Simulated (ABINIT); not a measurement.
Geometry relaxation, with input and output: C (part 2 of 2)

C (Fd-3m, 2 atoms in the cell); Kohn-Sham DFT of a periodic cell, LDA, PseudoDojo NC SR LDA v0.4.1 standard, no spin polarisation (ABINIT 10.8.3); cutoff 1115.67 eV, 10×10×10 k-mesh, fermi-dirac of 0.05 eV. The structure derives from an entry of the Crystallography Open Database.

Geometry of the input (Å; fractional positions):
```
0.0000  1.7834  1.7834
1.7834  0.0000  1.7834
1.7834  1.7834  0.0000
C  0.7500  0.7500  0.7500
C  0.5000  0.5000  0.5000
```

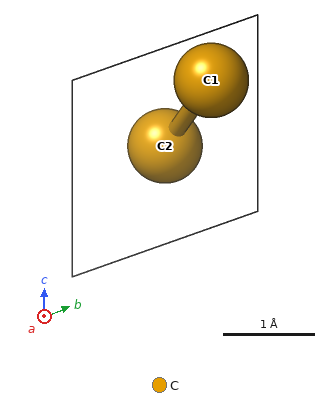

*The geometry at step 2 of the log (ball-and-stick view of the cell of the calculation, along the a axis; atoms are numbered from 1 in the order of the input).*

The program's output, continued:
```
 Cartesian coordinates (xcart) [bohr]
  4.99887913635116E+00  4.99887913635116E+00  4.99887913635116E+00
  3.33258609090077E+00  3.33258609090077E+00  3.33258609090077E+00
 Reduced coordinates (xred)
  7.50000000000000E-01  7.50000000000000E-01  7.50000000000000E-01
  5.00000000000000E-01  5.00000000000000E-01  5.00000000000000E-01
 Cartesian forces (fcart) [Ha/bohr]; max,rms= 0.00000E+00 0.00000E+00 (free atoms)
 -0.00000000000000E+00 -0.00000000000000E+00 -0.00000000000000E+00
 -0.00000000000000E+00 -0.00000000000000E+00 -0.00000000000000E+00
 Gradient of E wrt nuclear positions in reduced coordinates (gred)
  0.00000000000000E+00  0.00000000000000E+00  0.00000000000000E+00
  0.00000000000000E+00  0.00000000000000E+00  0.00000000000000E+00
 Scale of Primitive Cell (acell) [bohr]
  4.71298844752781E+00  4.71298844752781E+00  4.71298844752781E+00
 Real space primitive translations (rprimd) [bohr]
  0.00000000000000E+00  3.33258609090077E+00  3.33258609090077E+00
  3.33258609090077E+00  0.00000000000000E+00  3.33258609090077E+00
  3.33258609090077E+00  3.33258609090077E+00  0.00000000000000E+00
 Unitary Cell Volume (ucvol) [Bohr^3]=  7.40242690784941E+01
 Angles (23,13,12)= [degrees]
  6.00000000000000E+01  6.00000000000000E+01  6.00000000000000E+01
 Lengths [Bohr]
  4.71298844752781E+00  4.71298844752781E+00  4.71298844752781E+00
 Stress tensor in cartesian coordinates (strten) [Ha/bohr^3]
 -1.44983666439854E-04  0.00000000000000E+00  0.00000000000000E+00
  0.00000000000000E+00 -1.44983666439854E-04  0.00000000000000E+00
  0.00000000000000E+00  0.00000000000000E+00 -1.44983666439858E-04
 Total energy (etotal) [Ha]= -1.20643566800614E+01

 Difference of energy with previous step (new-old):
           Absolute (Ha)=-3.02158E-04
           Relative     =-2.50458E-05

--- Iteration: ( 3/50) Internal Cycle: (1/1)
--------------------------------------------------------------------------------

---SELF-CONSISTENT-FIELD CONVERGENCE--------------------------------------------

--- !BeginCycle
iteration_state: {dtset: 1, itime: 3, icycle: 1, }
solver: {iscf: 7, nstep: 80, nline: 4, wfoptalg: 0, }
tolerances: {tolvrs: 1.00E-12, }
...

     iter   Etot(hartree)      deltaE(h)  residm     vres2
 ETOT  1  -12.064385166343    -1.206E+01 1.604E-07 1.775E-01
 ETOT  2  -12.064404690477    -1.952E-05 9.402E-08 7.350E-04
 ETOT  3  -12.064404748066    -5.759E-08 1.589E-08 2.568E-05
 ETOT  4  -12.064404749716    -1.650E-09 1.437E-09 1.783E-08
 ETOT  5  -12.064404749717    -9.788E-13 4.471E-11 1.453E-11
 ETOT  6  -12.064404749717     8.349E-14 3.913E-12 1.675E-14

 At SCF step    6       vres2   =  1.67E-14 < tolvrs=  1.00E-12 =>converged.

 Cartesian components of stress tensor (hartree/bohr^3)
  sigma(1 1)=  3.81461938E-06  sigma(3 2)=  0.00000000E+00
  sigma(2 2)=  3.81461938E-06  sigma(3 1)=  0.00000000E+00
  sigma(3 3)=  3.81461938E-06  sigma(2 1)=  0.00000000E+00

--- !ResultsGS
iteration_state: {dtset: 1, itime: 3, icycle: 1, }
comment   : Summary of ground state results
lattice_vectors:
- [  0.0000000,   3.3428720,   3.3428720, ]
- [  3.3428720,   0.0000000,   3.3428720, ]
- [  3.3428720,   3.3428720,   0.0000000, ]
lattice_lengths: [   4.72753,    4.72753,    4.72753, ]
lattice_angles: [ 60.000,  60.000,  60.000, ] # degrees, (23, 13, 12)
lattice_volume:   7.4711808E+01
convergence: {deltae:  8.349E-14, res2:  1.675E-14, residm:  3.913E-12, diffor: null, }
etotal    :  -1.20644047E+01
entropy   :   0.00000000E+00
fermie    :   4.87311128E-01
cartesian_stress_tensor: # hartree/bohr^3
- [  3.81461938E-06,   0.00000000E+00,   0.00000000E+00, ]
- [  0.00000000E+00,   3.81461938E-06,   0.00000000E+00, ]
- [  0.00000000E+00,   0.00000000E+00,   3.81461938E-06, ]
pressure_GPa:  -1.1223E-01
xred      :
- [  7.5000E-01,   7.5000E-01,   7.5000E-01,  C]
- [  5.0000E-01,   5.0000E-01,   5.0000E-01,  C]
cartesian_forces: # hartree/bohr
- [ -0.00000000E+00,  -0.00000000E+00,  -0.00000000E+00, ]
- [ -0.00000000E+00,  -0.00000000E+00,  -0.00000000E+00, ]
force_length_stats: {min:   0.00000000E+00, max:   0.00000000E+00, mean:   0.00000000E+00, }
...

 Integrated electronic density in atomic spheres:
 ------------------------------------------------
 Atom  Sphere_radius  Integrated_density
    1        2.00000          4.74289153
    2        2.00000          4.75741902

---OUTPUT-----------------------------------------------------------------------

 Cartesian coordinates (xcart) [bohr]
  5.01430802295980E+00  5.01430802295980E+00  5.01430802295980E+00
  3.34287201530653E+00  3.34287201530653E+00  3.34287201530653E+00
 Reduced coordinates (xred)
  7.50000000000000E-01  7.50000000000000E-01  7.50000000000000E-01
  5.00000000000000E-01  5.00000000000000E-01  5.00000000000000E-01
 Cartesian forces (fcart) [Ha/bohr]; max,rms= 0.00000E+00 0.00000E+00 (free atoms)
 -0.00000000000000E+00 -0.00000000000000E+00 -0.00000000000000E+00
 -0.00000000000000E+00 -0.00000000000000E+00 -0.00000000000000E+00
 Gradient of E wrt nuclear positions in reduced coordinates (gred)
  0.00000000000000E+00  0.00000000000000E+00  0.00000000000000E+00
  0.00000000000000E+00  0.00000000000000E+00  0.00000000000000E+00
 Scale of Primitive Cell (acell) [bohr]
  4.72753494132398E+00  4.72753494132398E+00  4.72753494132398E+00
 Real space primitive translations (rprimd) [bohr]
  0.00000000000000E+00  3.34287201530653E+00  3.34287201530653E+00
  3.34287201530653E+00  0.00000000000000E+00  3.34287201530653E+00
  3.34287201530653E+00  3.34287201530653E+00  0.00000000000000E+00
 Unitary Cell Volume (ucvol) [Bohr^3]=  7.47118076704780E+01
 Angles (23,13,12)= [degrees]
  6.00000000000000E+01  6.00000000000000E+01  6.00000000000000E+01
 Lengths [Bohr]
  4.72753494132398E+00  4.72753494132398E+00  4.72753494132398E+00
 Stress tensor in cartesian coordinates (strten) [Ha/bohr^3]
  3.81461937786799E-06  0.00000000000000E+00  0.00000000000000E+00
  0.00000000000000E+00  3.81461937786105E-06  0.00000000000000E+00
  0.00000000000000E+00  0.00000000000000E+00  3.81461937785758E-06
 Total energy (etotal) [Ha]= -1.20644047497169E+01

 Difference of energy with previous step (new-old):
           Absolute (Ha)=-4.80697E-05
           Relative     =-3.98443E-06

--- Iteration: ( 4/50) Internal Cycle: (1/1)
--------------------------------------------------------------------------------

---SELF-CONSISTENT-FIELD CONVERGENCE--------------------------------------------

--- !BeginCycle
iteration_state: {dtset: 1, itime: 4, icycle: 1, }
solver: {iscf: 7, nstep: 80, nline: 4, wfoptalg: 0, }
tolerances: {tolvrs: 1.00E-12, }
...

     iter   Etot(hartree)      deltaE(h)  residm     vres2
 ETOT  1  -12.064404771405    -1.206E+01 9.165E-10 1.178E-04
 ETOT  2  -12.064404784339    -1.293E-08 6.215E-11 4.879E-07
 ETOT  3  -12.064404784377    -3.802E-11 1.170E-11 1.703E-08
 ETOT  4  -12.064404784378    -1.092E-12 9.387E-13 1.152E-11
 ETOT  5  -12.064404784378     9.237E-14 2.976E-14 9.214E-15

 At SCF step    5       vres2   =  9.21E-15 < tolvrs=  1.00E-12 =>converged.

 Cartesian components of stress tensor (hartree/bohr^3)
  sigma(1 1)=  5.80314806E-08  sigma(3 2)=  0.00000000E+00
  sigma(2 2)=  5.80314806E-08  sigma(3 1)=  0.00000000E+00
  sigma(3 3)=  5.80314806E-08  sigma(2 1)=  0.00000000E+00

--- !ResultsGS
iteration_state: {dtset: 1, itime: 4, icycle: 1, }
comment   : Summary of ground state results
lattice_vectors:
- [  0.0000000,   3.3426059,   3.3426059, ]
- [  3.3426059,   0.0000000,   3.3426059, ]
- [  3.3426059,   3.3426059,   0.0000000, ]
lattice_lengths: [   4.72716,    4.72716,    4.72716, ]
lattice_angles: [ 60.000,  60.000,  60.000, ] # degrees, (23, 13, 12)
lattice_volume:   7.4693969E+01
convergence: {deltae:  9.237E-14, res2:  9.214E-15, residm:  2.976E-14, diffor: null, }
etotal    :  -1.20644048E+01
entropy   :   0.00000000E+00
fermie    :   4.87484020E-01
cartesian_stress_tensor: # hartree/bohr^3
- [  5.80314806E-08,   0.00000000E+00,   0.00000000E+00, ]
- [  0.00000000E+00,   5.80314806E-08,   0.00000000E+00, ]
- [  0.00000000E+00,   0.00000000E+00,   5.80314806E-08, ]
pressure_GPa:  -1.7073E-03
xred      :
- [  7.5000E-01,   7.5000E-01,   7.5000E-01,  C]
- [  5.0000E-01,   5.0000E-01,   5.0000E-01,  C]
cartesian_forces: # hartree/bohr
- [ -0.00000000E+00,  -0.00000000E+00,  -0.00000000E+00, ]
- [ -0.00000000E+00,  -0.00000000E+00,  -0.00000000E+00, ]
force_length_stats: {min:   0.00000000E+00, max:   0.00000000E+00, mean:   0.00000000E+00, }
...

 Integrated electronic density in atomic spheres:
 ------------------------------------------------
 Atom  Sphere_radius  Integrated_density
    1        2.00000          4.74286152
    2        2.00000          4.75738758

---OUTPUT-----------------------------------------------------------------------

 Cartesian coordinates (xcart) [bohr]
  5.01390890654552E+00  5.01390890654552E+00  5.01390890654552E+00
  3.34260593769701E+00  3.34260593769701E+00  3.34260593769701E+00
 Reduced coordinates (xred)
  7.50000000000000E-01  7.50000000000000E-01  7.50000000000000E-01
  5.00000000000000E-01  5.00000000000000E-01  5.00000000000000E-01
 Cartesian forces (fcart) [Ha/bohr]; max,rms= 0.00000E+00 0.00000E+00 (free atoms)
 -0.00000000000000E+00 -0.00000000000000E+00 -0.00000000000000E+00
 -0.00000000000000E+00 -0.00000000000000E+00 -0.00000000000000E+00
 Gradient of E wrt nuclear positions in reduced coordinates (gred)
  0.00000000000000E+00  0.00000000000000E+00  0.00000000000000E+00
  0.00000000000000E+00  0.00000000000000E+00  0.00000000000000E+00
 Scale of Primitive Cell (acell) [bohr]
  4.72715865075996E+00  4.72715865075996E+00  4.72715865075996E+00
 Real space primitive translations (rprimd) [bohr]
  0.00000000000000E+00  3.34260593769701E+00  3.34260593769701E+00
  3.34260593769701E+00  0.00000000000000E+00  3.34260593769701E+00
  3.34260593769701E+00  3.34260593769701E+00  0.00000000000000E+00
 Unitary Cell Volume (ucvol) [Bohr^3]=  7.46939689166923E+01
 Angles (23,13,12)= [degrees]
  6.00000000000000E+01  6.00000000000000E+01  6.00000000000000E+01
 Lengths [Bohr]
  4.72715865075995E+00  4.72715865075995E+00  4.72715865075995E+00
 Stress tensor in cartesian coordinates (strten) [Ha/bohr^3]
  5.80314806434418E-08  0.00000000000000E+00  0.00000000000000E+00
  0.00000000000000E+00  5.80314806451765E-08  0.00000000000000E+00
  0.00000000000000E+00  0.00000000000000E+00  5.80314806486459E-08
 Total energy (etotal) [Ha]= -1.20644047843777E+01

 Difference of energy with previous step (new-old):
           Absolute (Ha)=-3.46608E-08
           Relative     =-2.87298E-09

 At Broyd/MD step   4, gradients are converged :
  max grad (force/stress) = 5.8031E-06 < tolmxf= 2.0000E-05 ha/bohr (free atoms)

================================================================================

 ----iterations are completed or convergence reached----

 Mean square residual over all n,k,spin=   25.336E-17; max=  29.757E-15
 reduced coordinates (array xred) for    2 atoms
       0.750000000000      0.750000000000      0.750000000000
       0.500000000000      0.500000000000      0.500000000000
 rms dE/dt=  0.0000E+00; max dE/dt=  0.0000E+00; dE/dt below (all hartree)
    1       0.000000000000      0.000000000000      0.000000000000
    2       0.000000000000      0.000000000000      0.000000000000

 cartesian coordinates (angstrom) at end:
    1      2.65324632908748     2.65324632908748     2.65324632908748
    2      1.76883088605832     1.76883088605832     1.76883088605832

 cartesian forces (hartree/bohr) at end:
    1     -0.00000000000000    -0.00000000000000    -0.00000000000000
    2     -0.00000000000000    -0.00000000000000    -0.00000000000000
 frms,max,avg= 0.0000000E+00 0.0000000E+00   0.000E+00  0.000E+00  0.000E+00 h/b

 cartesian forces (eV/Angstrom) at end:
    1     -0.00000000000000    -0.00000000000000    -0.00000000000000
    2     -0.00000000000000    -0.00000000000000    -0.00000000000000
 frms,max,avg= 0.0000000E+00 0.0000000E+00   0.000E+00  0.000E+00  0.000E+00 e/A
 length scales=  4.727158650760  4.727158650760  4.727158650760 bohr
              =  2.501504628608  2.501504628608  2.501504628608 angstroms
 Fermi (or HOMO) energy (hartree) =   0.48748   Average Vxc (hartree)=  -0.50868
 Eigenvalues (hartree) for nkpt=  47  k points:
 kpt#   1, nband=  8, wtk=  0.00100, kpt=  0.0000  0.0000  0.0000 (reduced coord)
  -0.41430    0.38242    0.38242    0.38242    0.58930    0.58930    0.58930    0.89987
      occupation numbers for kpt#   1
   2.00000    2.00000    2.00000    2.00000    0.00000    0.00000    0.00000    0.00000
 prteigrs : prtvol=0 or 1, do not print more k-points.

--- !EnergyTerms
iteration_state     : {dtset: 1, itime: 4, icycle: 1, }
comment             : Components of total free energy in Hartree
kinetic             :  8.60611276647507E+00
hartree             :  9.44647287820712E-01
xc                  : -4.35417759925843E+00
Ewald energy        : -1.28924513258137E+01
psp_core            :  9.32022779717571E-01
local_psp           : -4.63143738392699E+00
non_local_psp       : -6.69121309391885E-01
internal            : -1.20644047843777E+01
'-kT*entropy'       : -7.98603789774955E-17
total_energy        : -1.20644047843777E+01
total_energy_eV     : -3.28289178415561E+02
band_energy         :  3.91226482623778E-01
...

 Cartesian components of stress tensor (hartree/bohr^3)
  sigma(1 1)=  5.80314806E-08  sigma(3 2)=  0.00000000E+00
  sigma(2 2)=  5.80314806E-08  sigma(3 1)=  0.00000000E+00
  sigma(3 3)=  5.80314806E-08  sigma(2 1)=  0.00000000E+00

-Cartesian components of stress tensor (GPa)         [Pressure= -1.7073E-03 GPa]
- sigma(1 1)=  1.70734511E-03  sigma(3 2)=  0.00000000E+00
- sigma(2 2)=  1.70734511E-03  sigma(3 1)=  0.00000000E+00
- sigma(3 3)=  1.70734511E-03  sigma(2 1)=  0.00000000E+00

== END DATASET(S) ==============================================================
================================================================================

 -outvars: echo values of variables after computation  --------
            acell      4.7271586508E+00  4.7271586508E+00  4.7271586508E+00 Bohr
           etotal     -1.2064404784E+01
            fcart     -0.0000000000E+00 -0.0000000000E+00 -0.0000000000E+00
                      -0.0000000000E+00 -0.0000000000E+00 -0.0000000000E+00
            rprim      0.0000000000E+00  7.0710678119E-01  7.0710678119E-01
                       7.0710678119E-01  0.0000000000E+00  7.0710678119E-01
                       7.0710678119E-01  7.0710678119E-01  0.0000000000E+00
           strten      5.8031480643E-08  5.8031480645E-08  5.8031480649E-08
                       0.0000000000E+00  0.0000000000E+00  0.0000000000E+00
           xangst      2.6532463291E+00  2.6532463291E+00  2.6532463291E+00
                       1.7688308861E+00  1.7688308861E+00  1.7688308861E+00
             xred      7.5000000000E-01  7.5000000000E-01  7.5000000000E-01
                       5.0000000000E-01  5.0000000000E-01  5.0000000000E-01
 Calculation completed.
```

Trajectory as extended XYZ (Å, eV, eV/Å), 4 frames, from step=0 to step=3:
```
2
Lattice="0.0000 1.7834 1.7834 1.7834 0.0000 1.7834 1.7834 1.7834 0.0000" Properties=species:S:1:pos:R:3:forces:R:3 step=0 energy=-328.27965
C     2.6751    2.6751    2.6751    0.0000   0.0000   0.0000
C     1.7834    1.7834    1.7834    0.0000   0.0000   0.0000
2
Lattice="0.0000 1.7635 1.7635 1.7635 0.0000 1.7635 1.7635 1.7635 0.0000" Properties=species:S:1:pos:R:3:forces:R:3 step=1 energy=-328.28787
C     2.6453    2.6453    2.6453    0.0000   0.0000   0.0000
C     1.7635    1.7635    1.7635    0.0000   0.0000   0.0000
2
Lattice="0.0000 1.7690 1.7690 1.7690 0.0000 1.7690 1.7690 1.7690 0.0000" Properties=species:S:1:pos:R:3:forces:R:3 step=2 energy=-328.28918
C     2.6535    2.6535    2.6535    0.0000   0.0000   0.0000
C     1.7690    1.7690    1.7690    0.0000   0.0000   0.0000
2
Lattice="0.0000 1.7688 1.7688 1.7688 0.0000 1.7688 1.7688 1.7688 0.0000" Properties=species:S:1:pos:R:3:forces:R:3 step=3 energy=-328.28918
C     2.6532    2.6532    2.6532    0.0000   0.0000   0.0000
C     1.7688    1.7688    1.7688    0.0000   0.0000   0.0000
```

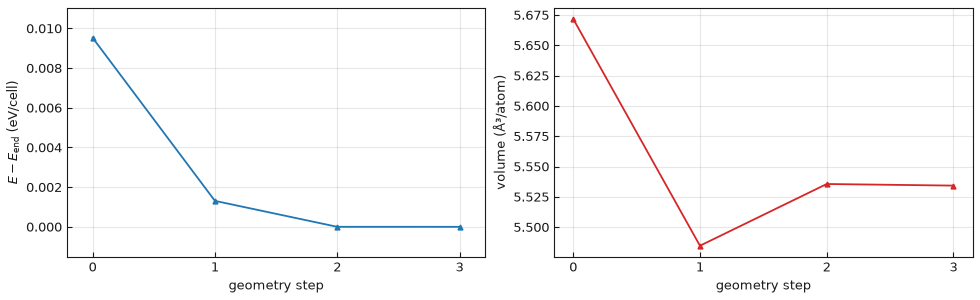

*Progress of the relaxation, step by step (steps are counted from 0).*

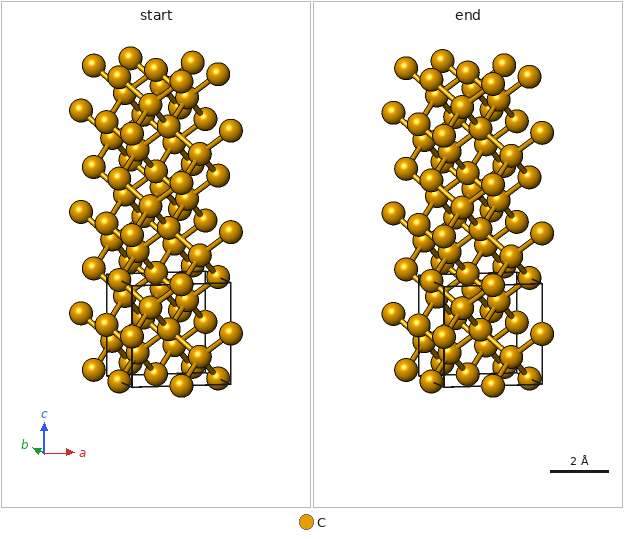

*Before (left) and after (right) the relaxation, at one scale (ball-and-stick view of the cell 4 times as large as that of the calculation, set on its symmetry axes, repeated 1 × 2 × 3, seen slightly off an axis).*

The atoms keep their places relative to the cell (all moves are under 0.005 Å). Cell: a = b = c 3.567 → 3.538 Å (−0.8 %). Volume −2.4 %. Distances before and after: C1–C2 1.544 → 1.532 Å. The space group stays Fd-3m (No. 227). After 3 geometry steps the energy has fallen by 9.5 meV per cell of the calculation. All forces vanish by symmetry, so only the cell relaxes. (Atoms are counted from 1 in the order of the input.)

The command was `abinit run.abi > log 2>&1`.
